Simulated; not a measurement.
# LaGe₂Pt₂: geometry relaxation (part 1 of 2)

The run: geometry relaxation of LaGe₂Pt₂ (P2₁/m, 10 atoms in the cell). Method and program: DFT PBE, scalar-relativistic, plane waves, PAW, no spin polarisation.

The structure derives from a Materials Project entry. It belongs to a series of runs on one base structure; here: Eu -> La on all its sites, cell and atoms relaxed.

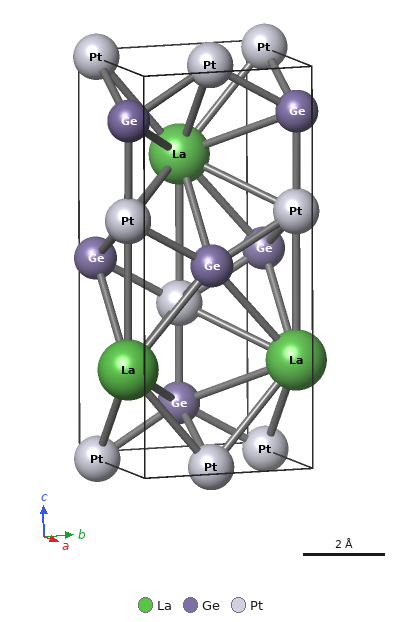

The structure as given in the input (ball-and-stick view of the cell of the calculation, seen slightly off an axis). An atom can appear more than once, as a periodic image.

### Key numbers

- outcome: converged
- space group (tolerance 0.01 Å): P2₁/m (11)
- electrons treated: 150
- free energy: −79781.7803 eV
- Fermi energy: 15.463 eV
- gap on the k-point mesh: none (metallic)
- pressure: 0.00 GPa
- final volume: 198.92 Å³
- largest force (length of the vector) at the end: 0.007 eV/Å
- final cell: a = 4.462 Å, b = 4.454 Å, c = 10.009 Å, α = 90.00°, β = 90.48°, γ = 90.00°
- hardware: 8 threads of Arm Neoverse V2, 24 GiB of memory available, shared host
- wall time: 1.8 min (CPU time 14 min)
- peak memory: 1.8 GiB

### Remarks

Warnings of the run: the structure was made exactly symmetric. Spin–orbit coupling is left out, which matters for Pt.

### The input
```yaml
crystal:
  lattice:
    - [4.4750202196, 0.0, -0.0020869827]
    - [0.0, 4.4697424935, 0.0]
    - [-0.063065253, 0.0, 10.0764523694]
  atoms:
    - { symbol: La, position: [0.7489740898, 0.0, 0.2535866472] }
    - { symbol: La, position: [0.2510262607, 0.5, 0.7464123064] }
    - { symbol: Ge, position: [0.7670372033, 0.0, 0.8734584608] }
    - { symbol: Ge, position: [0.232961288, 0.5, 0.1265434055] }
    - { symbol: Ge, position: [0.2518691653, 0.0, 0.5001680395] }
    - { symbol: Ge, position: [0.7481325775, 0.5, 0.499831049] }
    - { symbol: Pt, position: [0.7536222497, 0.0, 0.6240165445] }
    - { symbol: Pt, position: [0.2463798706, 0.5, 0.3759846099] }
    - { symbol: Pt, position: [0.2714689404, 0.0, 0.0019105605] }
    - { symbol: Pt, position: [0.7285283648, 0.5, 0.9980893766] }
basis:
  ecutwfc: 420
kpoints:
  mp_grid: { grid: [8, 8, 4] }
hamiltonian:
  xc: pbe
scf:
  occupations: { method: gaussian, width: 0.05 }
output:
  forces: true
  stress: true
  eigenvalues: true
  write_density: true
  write_potential: true
  elf: true
  volumetric_format: npy
relax:
  adjacent_minimum: "off"
  f_tol: 0.01
  max_steps: 50
  cell: { stress_tol: 0.1 }
```

Launch command:
```bash
dft run input.yaml --threads 8 --pin off --max-ram 14336MiB --backend cpu --events-out ev --progress --plain --runs-dir out
```

### Output
```
Warning: the atoms were moved onto the symmetric positions of the space group found under crystal.symmetry.tolerance 1.0e-5 (fractional; no operation is sought that the atoms, as they stand in a round, miss by more than twice it, and no atom is moved by as much as it), and the run uses the moved positions. Before a round's move an operation carried an atom to 1.81e-5 Å from where it should land, the largest such distance. Atom 2 (counting from 0) moved farthest, by 1.00e-5 Å; the longest move in fractions of the cell, of whichever atom, is 0.13 of the tolerance, in 1 round. To run the atoms as typed, lower crystal.symmetry.tolerance until the operations that they miss are no longer found, or set crystal.symmetry.detect: false (a key that needs symmetry detection or time reversal refuses this as the deck is read). The positions used, in the order of the run's atom list: position: [0.74897391455, 0.0, 0.25358717040000006]; position: [0.25102608544999994, 0.5, 0.7464128296]; position: [0.7670379576499999, 0.0, 0.8734575276500001]; position: [0.2329620423499999, 0.5, 0.12654247235000005]; position: [0.25186829389999993, 0.0, 0.5001684952500001]; position: [0.7481317060999999, 0.5, 0.49983150475000004]; position: [0.7536211895499999, 0.0, 0.6240159673000001]; position: [0.2463788104499999, 0.5, 0.3759840327]; position: [0.27147028779999993, 0.0, 0.0019105919500000655]; position: [0.7285297122, 0.5, 0.99808940805];
Engine: dft, aarch64-unknown-linux-gnu
Pseudopotentials: kind: paw
Pseudopotential: La, paw, valence charge 11, recommended cutoff 420 eV (normal), La.paw
Pseudopotential: Ge, paw, valence charge 14, recommended cutoff 420 eV (normal), Ge.paw
Pseudopotential: Pt, paw, valence charge 18, recommended cutoff 420 eV (normal), Pt.paw
Functional definition: PBE
  parameter kappa = 0.804
  parameter beta = 0.06672455060314922
  exchange = pbe_x(kappa = kappa, mu = beta*pi^2/3)
  correlation = pbe_c(beta = beta)
Crystal: 10 atoms, lattice volume = 201.551 Å³
Basis set: ecut = 420 eV, 3965 PW (Γ), exchange–correlation on 60×60×144 points (8 copies of the dense FFT grid, shifted against one another)
Bands: 90, of which v1, the nominal top of the filled ones, is band 75 counted from 1 (74 counted from 0)
Symmetry: 4 space group operations
Space group: P21/m (ITA 11), of the structure as read, at distance tolerance 5.9e-5 Å
k-points: 90 of 256
Non-local potential: La, projectors of the file, l = 0: 3, l = 1: 2, l = 2: 2, l = 3: 3
Non-local potential: Ge, projectors of the file, l = 0: 2, l = 1: 2, l = 2: 3, l = 3: 1
Non-local potential: Pt, projectors of the file, l = 0: 3, l = 1: 2, l = 2: 2, l = 3: 1
PAW form: soft (Blöchl's): semilocal exchange-correlation on the pseudo side does not see the compensation charge
PAW one-centre angular grid: La, 590 points (default); XC on 64 Gauss nodes
PAW one-centre angular grid: Ge, 590 points (default); XC on 64 Gauss nodes
PAW one-centre angular grid: Pt, 590 points (default); XC on 64 Gauss nodes
Initial density: superposition of atomic densities (neutral atoms: chi_scale 0, normalization atom), corrected by the library's trained network
Initial wavefunctions: pseudopotential atomic-orbital guess
Functional: x = pbe(κ = 0.804, μ = 0.2195149727645171), c = pbe(β = 0.06672455060314922)
SCF iter   1: F=—  HF=-79781.765618 eV  |F-HF|=—  |Δ(HF+E_count)|=         —  Δρ=3.84e-3  dr2=7.51e-2  ethr=1.77e-3  ⟨swp⟩=5.3  Hψ=25705  notcnv=0
preconditioner: auto → Kerker (q_TF=auto, 2.597 Å⁻¹)  [metal: Δε(μ)=0.002 eV  Ē_g=14.205 eV  σ=0.050 eV  W_gap=0.02  n_scr=56 (ndim 8)  ℏωp=27.9 eV  f_vac=0.000  D(μ)=5.29/eV (n_scr^D=38)]
SCF iter   2: F=—  HF=-79781.765431 eV  |F-HF|=—  |Δ(HF+E_count)|=   1.88e-4  Δρ=2.04e-3  dr2=1.84e-2  ethr=5.01e-5  ⟨swp⟩=2.0  Hψ=14456  notcnv=0  defer=2
SCF iter   3: F=—  HF=-79781.765722 eV  |F-HF|=—  |Δ(HF+E_count)|=   2.92e-4  Δρ=7.77e-4  dr2=6.94e-3  ethr=1.23e-5  ⟨swp⟩=1.5  Hψ=7998  notcnv=0  defer=2
SCF iter   4: F=—  HF=-79781.765369 eV  |F-HF|=—  |Δ(HF+E_count)|=   3.53e-4  Δρ=3.18e-4  dr2=3.25e-4  ethr=4.63e-6  ⟨swp⟩=2.0  Hψ=8938  notcnv=0  defer=2
SCF iter   5: F=—  HF=-79781.765386 eV  |F-HF|=—  |Δ(HF+E_count)|=   1.64e-5  Δρ=1.31e-4  dr2=1.18e-4  ethr=2.17e-7  ⟨swp⟩=2.0  Hψ=13872  notcnv=0  defer=2
SCF iter   6: F=—  HF=-79781.765383 eV  |F-HF|=—  |Δ(HF+E_count)|=   2.54e-6  Δρ=4.77e-5  dr2=6.09e-6  ethr=7.88e-8  ⟨swp⟩=2.0  Hψ=12579  notcnv=0  defer=2
SCF iter   7: F=—  HF=-79781.765450 eV  |F-HF|=—  |Δ(HF+E_count)|=   6.67e-5  Δρ=1.88e-5  dr2=1.06e-6  ethr=4.06e-9  ⟨swp⟩=2.0  Hψ=13561  notcnv=0  defer=13
SCF iter   8: F=-79781.765450 eV  HF=-79781.765450 eV  |F-HF|=8.22e-8  |Δ(HF+E_count)|=   5.74e-8  Δρ=5.12e-6  dr2=9.52e-8  ethr=6.67e-11  ⟨swp⟩=11.9  Hψ=63017  notcnv=0
SCF 1 converged in 8 iterations: F = -79781.765450 eV  dr2 = 9.52e-8
  greatest PAW one-centre occupation: 1.000 electrons in one spin orbital (limit 2), on the Pt atom at site 7 (counted from 0), in its partial waves of l = 0
relax step   1: F+E_penalty+E_count = -79781.76544952 eV  Δ(F+E_penalty+E_count) = +0.000e0 eV  max|allowed force component| = 3.756e-2 eV/Å  Δτ_max = 0.0000 Å  P = -1.625 GPa  Ω = 201.551 Å³  (8 SCF iters, dr2 threshold 1.00e-7 eV, accepted)
Crystal: 10 atoms, lattice volume = 196.942 Å³
Basis set: ecut = 420 eV, 3897 PW (Γ), exchange–correlation on 60×60×144 points (8 copies of the dense FFT grid, shifted against one another)
Initial density: handed on by an earlier stage of this run
Initial wavefunctions: those handed on with the density
iter 1 solved again at ethr=1.12e-4 eV; its pass at ethr=3.10e-3 eV (dr2=1.68e-1 eV) is discarded
SCF iter   1: F=—  HF=-79781.793407 eV  |F-HF|=—  |Δ(HF+E_count)|=         —  Δρ=4.95e-3  dr2=1.65e-1  ethr=1.12e-4  ⟨swp⟩=1.0  Hψ=35252  notcnv=0
preconditioner: auto → Kerker (q_TF=auto, 2.607 Å⁻¹)  [metal: Δε(μ)=0.005 eV  Ē_g=14.265 eV  σ=0.050 eV  W_gap=0.06  n_scr=56 (ndim 8)  ℏωp=28.3 eV  f_vac=0.000  D(μ)=7.38/eV (n_scr^D=56)]
SCF iter   2: F=—  HF=-79781.775649 eV  |F-HF|=—  |Δ(HF+E_count)|=   1.78e-2  Δρ=1.51e-3  dr2=1.19e-2  ethr=1.10e-4  ⟨swp⟩=2.7  Hψ=11585  notcnv=0
SCF iter   3: F=—  HF=-79781.774488 eV  |F-HF|=—  |Δ(HF+E_count)|=   1.16e-3  Δρ=8.32e-4  dr2=6.63e-3  ethr=7.93e-6  ⟨swp⟩=1.5  Hψ=8669  notcnv=0
SCF iter   4: F=—  HF=-79781.773624 eV  |F-HF|=—  |Δ(HF+E_count)|=   8.65e-4  Δρ=3.09e-4  dr2=6.00e-4  ethr=4.42e-6  ⟨swp⟩=2.3  Hψ=13753  notcnv=0
SCF iter   5: F=—  HF=-79781.773609 eV  |F-HF|=—  |Δ(HF+E_count)|=   1.50e-5  Δρ=1.46e-4  dr2=1.94e-4  ethr=4.00e-7  ⟨swp⟩=2.0  Hψ=12881  notcnv=0
SCF iter   6: F=—  HF=-79781.773597 eV  |F-HF|=—  |Δ(HF+E_count)|=   1.11e-5  Δρ=2.91e-5  dr2=4.56e-6  ethr=1.29e-7  ⟨swp⟩=2.0  Hψ=8714  notcnv=0
SCF iter   7: F=-79781.773596 eV  HF=-79781.773598 eV  |F-HF|=1.14e-6  |Δ(HF+E_count)|=   7.57e-8  Δρ=1.61e-5  dr2=6.09e-7  ethr=6.67e-10  ⟨swp⟩=13.9  Hψ=82605  notcnv=0
SCF 2 converged in 7 iterations: F = -79781.773596 eV  dr2 = 6.09e-7
relax step   2: F+E_penalty+E_count = -79781.77359637 eV  Δ(F+E_penalty+E_count) = -8.147e-3 eV  max|allowed force component| = 2.871e-2 eV/Å  Δτ_max = 0.0090 Å  P = +1.251 GPa  Ω = 196.942 Å³  energy of the carried Pulay correction = +1.188e-3 eV  (7 SCF iters, dr2 threshold 1.00e-6 eV, accepted)
Crystal: 10 atoms, lattice volume = 198.915 Å³
Basis set: ecut = 420 eV, 3931 PW (Γ), exchange–correlation on 60×60×144 points (8 copies of the dense FFT grid, shifted against one another)
iter 1 solved again at ethr=1.39e-5 eV; its pass at ethr=3.10e-3 eV (dr2=2.09e-2 eV) is discarded
SCF iter   1: F=—  HF=-79781.784069 eV  |F-HF|=—  |Δ(HF+E_count)|=         —  Δρ=1.99e-3  dr2=2.30e-2  ethr=1.39e-5  ⟨swp⟩=1.9  Hψ=33819  notcnv=0
preconditioner: auto → Kerker (q_TF=auto, 2.603 Å⁻¹)  [metal: Δε(μ)=0.016 eV  Ē_g=14.308 eV  σ=0.050 eV  W_gap=0.18  n_scr=56 (ndim 8)  ℏωp=28.1 eV  f_vac=0.000  D(μ)=5.42/eV (n_scr^D=38)]
SCF iter   2: F=—  HF=-79781.781077 eV  |F-HF|=—  |Δ(HF+E_count)|=   2.99e-3  Δρ=6.25e-4  dr2=1.83e-3  ethr=1.39e-5  ⟨swp⟩=2.1  Hψ=11634  notcnv=0
SCF iter   3: F=—  HF=-79781.780851 eV  |F-HF|=—  |Δ(HF+E_count)|=   2.27e-4  Δρ=3.39e-4  dr2=7.22e-4  ethr=1.22e-6  ⟨swp⟩=2.0  Hψ=9791  notcnv=0
SCF iter   4: F=—  HF=-79781.780779 eV  |F-HF|=—  |Δ(HF+E_count)|=   7.16e-5  Δρ=1.22e-4  dr2=5.57e-5  ethr=4.81e-7  ⟨swp⟩=2.0  Hψ=12939  notcnv=0
SCF iter   5: F=—  HF=-79781.780767 eV  |F-HF|=—  |Δ(HF+E_count)|=   1.16e-5  Δρ=5.02e-5  dr2=2.15e-5  ethr=3.71e-8  ⟨swp⟩=2.2  Hψ=13811  notcnv=0
SCF iter   6: F=—  HF=-79781.780766 eV  |F-HF|=—  |Δ(HF+E_count)|=   1.60e-6  Δρ=1.48e-5  dr2=1.06e-6  ethr=1.43e-8  ⟨swp⟩=2.6  Hψ=11425  notcnv=0
SCF iter   7: F=-79781.780765 eV  HF=-79781.780766 eV  |F-HF|=1.99e-7  |Δ(HF+E_count)|=   1.04e-8  Δρ=7.08e-6  dr2=1.43e-7  ethr=6.67e-10  ⟨swp⟩=13.1  Hψ=68627  notcnv=0
SCF 3 converged in 7 iterations: F = -79781.780765 eV  dr2 = 1.43e-7
  Residual-converged pass: ⟨swp⟩=1.0  Hψ=8462  notcnv=0  max |occ|·‖R‖ = 7.1e-9 eV (tolerance 1.0e-8 eV)  dr2=1.43e-7  dr2_onsite=1.34e-7  max |Δocc| = 5.3e-10
relax step   3: F+E_penalty+E_count = -79781.78076546 eV  Δ(F+E_penalty+E_count) = -7.169e-3 eV  max|allowed force component| = 1.772e-2 eV/Å  Δτ_max = 0.0033 Å  P = -0.029 GPa  Ω = 198.915 Å³  energy of the carried Pulay correction = +6.762e-4 eV  (7 SCF iters, dr2 threshold 1.00e-6 eV, accepted)
Crystal: 10 atoms, lattice volume = 198.885 Å³
iter 1 solved again at ethr=6.16e-8 eV; its pass at ethr=3.10e-3 eV (dr2=9.24e-5 eV) is discarded
SCF iter   1: F=—  HF=-79781.780812 eV  |F-HF|=—  |Δ(HF+E_count)|=         —  Δρ=1.64e-4  dr2=8.97e-5  ethr=6.16e-8  ⟨swp⟩=2.2  Hψ=32627  notcnv=0
preconditioner: auto → Kerker (q_TF=auto, 2.603 Å⁻¹)  [metal: Δε(μ)=0.012 eV  Ē_g=14.279 eV  σ=0.050 eV  W_gap=0.13  n_scr=56 (ndim 8)  ℏωp=28.1 eV  f_vac=0.000  D(μ)=5.94/eV (n_scr^D=38)]
SCF iter   2: F=—  HF=-79781.780872 eV  |F-HF|=—  |Δ(HF+E_count)|=   5.96e-5  Δρ=8.48e-5  dr2=1.69e-5  ethr=5.98e-8  ⟨swp⟩=1.5  Hψ=8433  notcnv=0
SCF iter   3: F=—  HF=-79781.780871 eV  |F-HF|=—  |Δ(HF+E_count)|=   7.14e-7  Δρ=3.40e-5  dr2=8.25e-6  ethr=1.12e-8  ⟨swp⟩=2.0  Hψ=13104  notcnv=0
SCF iter   4: F=—  HF=-79781.780870 eV  |F-HF|=—  |Δ(HF+E_count)|=   7.36e-7  Δρ=1.09e-5  dr2=6.62e-7  ethr=5.50e-9  ⟨swp⟩=2.0  Hψ=10172  notcnv=0
SCF iter   5: F=—  HF=-79781.780870 eV  |F-HF|=—  |Δ(HF+E_count)|=   8.51e-8  Δρ=4.97e-6  dr2=1.29e-7  ethr=4.41e-10  ⟨swp⟩=2.0  Hψ=11952  notcnv=0
SCF iter   6: F=-79781.780870 eV  HF=-79781.780870 eV  |F-HF|=2.02e-9  |Δ(HF+E_count)|=   1.62e-8  Δρ=1.57e-6  dr2=6.54e-9  ethr=1.31e-11  ⟨swp⟩=8.6  Hψ=59616  notcnv=0
SCF 4 converged in 6 iterations: F = -79781.780870 eV  dr2 = 6.54e-9
relax step   4: F+E_penalty+E_count = -79781.78087031 eV  Δ(F+E_penalty+E_count) = -1.048e-4 eV  max|allowed force component| = 1.221e-2 eV/Å  Δτ_max = 0.0016 Å  P = -0.004 GPa  Ω = 198.885 Å³  energy of the carried Pulay correction = +6.840e-4 eV  (6 SCF iters, dr2 threshold 1.96e-8 eV, accepted)
Crystal: 10 atoms, lattice volume = 198.916 Å³
Basis set: ecut = 420 eV, 3927 PW (Γ), exchange–correlation on 60×60×144 points (8 copies of the dense FFT grid, shifted against one another)
iter 1 solved again at ethr=5.25e-7 eV; its pass at ethr=3.10e-3 eV (dr2=7.87e-4 eV) is discarded
SCF iter   1: F=—  HF=-79781.781119 eV  |F-HF|=—  |Δ(HF+E_count)|=         —  Δρ=6.96e-4  dr2=7.67e-4  ethr=5.25e-7  ⟨swp⟩=2.2  Hψ=32476  notcnv=0
preconditioner: auto → Kerker (q_TF=auto, 2.603 Å⁻¹)  [metal: Δε(μ)=0.020 eV  Ē_g=14.280 eV  σ=0.050 eV  W_gap=0.22  n_scr=56 (ndim 8)  ℏωp=28.1 eV  f_vac=0.000  D(μ)=5.58/eV (n_scr^D=38)]
SCF iter   2: F=—  HF=-79781.781001 eV  |F-HF|=—  |Δ(HF+E_count)|=   1.18e-4  Δρ=3.84e-4  dr2=2.32e-4  ethr=5.11e-7  ⟨swp⟩=2.0  Hψ=9842  notcnv=0
SCF iter   3: F=—  HF=-79781.780943 eV  |F-HF|=—  |Δ(HF+E_count)|=   5.79e-5  Δρ=9.85e-5  dr2=4.36e-5  ethr=1.55e-7  ⟨swp⟩=2.0  Hψ=14534  notcnv=0
SCF iter   4: F=—  HF=-79781.780987 eV  |F-HF|=—  |Δ(HF+E_count)|=   4.43e-5  Δρ=3.28e-5  dr2=3.84e-6  ethr=2.90e-8  ⟨swp⟩=2.0  Hψ=11975  notcnv=0
SCF iter   5: F=—  HF=-79781.780986 eV  |F-HF|=—  |Δ(HF+E_count)|=   7.20e-7  Δρ=8.09e-6  dr2=2.34e-7  ethr=2.56e-9  ⟨swp⟩=2.0  Hψ=12737  notcnv=0
SCF iter   6: F=—  HF=-79781.780986 eV  |F-HF|=—  |Δ(HF+E_count)|=   1.76e-8  Δρ=3.82e-6  dr2=4.01e-8  ethr=1.56e-10  ⟨swp⟩=2.1  Hψ=13976  notcnv=0
SCF iter   7: F=-79781.780986 eV  HF=-79781.780986 eV  |F-HF|=2.42e-9  |Δ(HF+E_count)|=   1.69e-8  Δρ=1.37e-6  dr2=5.09e-9  ethr=6.21e-12  ⟨swp⟩=11.1  Hψ=58941  notcnv=0
SCF 5 converged in 7 iterations: F = -79781.780986 eV  dr2 = 5.09e-9
relax step   5: F+E_penalty+E_count = -79781.78098637 eV  Δ(F+E_penalty+E_count) = -1.161e-4 eV  max|allowed force component| = 7.344e-3 eV/Å  Δτ_max = 0.0076 Å  P = +0.002 GPa  Ω = 198.916 Å³  energy of the carried Pulay correction = +6.758e-4 eV  (7 SCF iters, dr2 threshold 9.32e-9 eV, accepted)
Initial wavefunctions: pseudopotential atomic-orbital guess (no wavefunctions were taken with the density)
iter 1 solved again at ethr=1.86e-7 eV; its pass at ethr=3.10e-3 eV (dr2=2.80e-4 eV) is discarded
SCF iter   1: F=—  HF=-79781.780244 eV  |F-HF|=—  |Δ(HF+E_count)|=         —  Δρ=2.50e-5  dr2=2.27e-7  ethr=1.86e-7  ⟨swp⟩=4.0  Hψ=48559  notcnv=0
preconditioner: auto → Kerker (q_TF=auto, 2.603 Å⁻¹)  [metal: Δε(μ)=0.023 eV  Ē_g=14.278 eV  σ=0.050 eV  W_gap=0.25  n_scr=56 (ndim 8)  ℏωp=28.1 eV  f_vac=0.000  D(μ)=5.66/eV (n_scr^D=38)]
SCF iter   2: F=—  HF=-79781.780299 eV  |F-HF|=—  |Δ(HF+E_count)|=   5.50e-5  Δρ=1.35e-5  dr2=7.50e-8  ethr=1.52e-10  ⟨swp⟩=2.7  Hψ=15567  notcnv=0
SCF iter   3: F=—  HF=-79781.780299 eV  |F-HF|=—  |Δ(HF+E_count)|=   3.23e-8  Δρ=2.78e-6  dr2=4.04e-9  ethr=5.00e-11  ⟨swp⟩=2.0  Hψ=14784  notcnv=0
SCF iter   4: F=—  HF=-79781.780299 eV  |F-HF|=—  |Δ(HF+E_count)|=  3.20e-10  Δρ=6.55e-7  dr2=7.57e-10  ethr=2.70e-12  ⟨swp⟩=2.0  Hψ=14850  notcnv=0
SCF iter   5: F=-79781.780299 eV  HF=-79781.780299 eV  |F-HF|=0.00e0  |Δ(HF+E_count)|=  1.60e-10  Δρ=2.24e-7  dr2=1.40e-10  ethr=1.00e-12  ⟨swp⟩=7.7  Hψ=46124  notcnv=0
SCF 6 converged in 5 iterations: F = -79781.780299 eV  dr2 = 1.40e-10
relax step   6: F+E_penalty+E_count = -79781.78029872 eV  Δ(F+E_penalty+E_count) = +6.876e-4 eV  max|allowed force component| = 7.345e-3 eV/Å  Δτ_max = 0.0000 Å  P = +0.004 GPa  Ω = 198.916 Å³  stress off target by 1.72e-2 GPa  SCF on the basis re-selected at this cell (its energy is not comparable with the rows above)  (5 SCF iters)
```

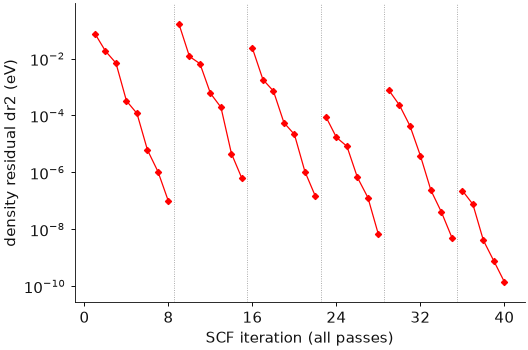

Convergence of the self-consistent field: density residual dr2 against the SCF iteration. The dotted lines part the SCF passes of the relaxation: geometry steps, rejected trials and re-solves on a re-selected basis. The 6 passes take 5 to 8 iterations each, 40 in all.

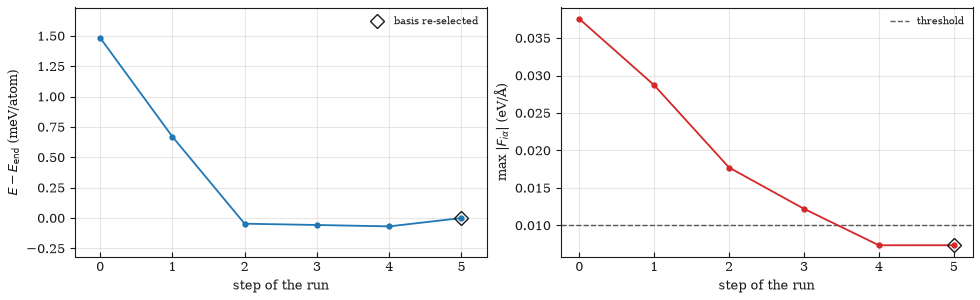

Progress of the relaxation, step by step (the first geometry is step 0 here and step 1 in the log).
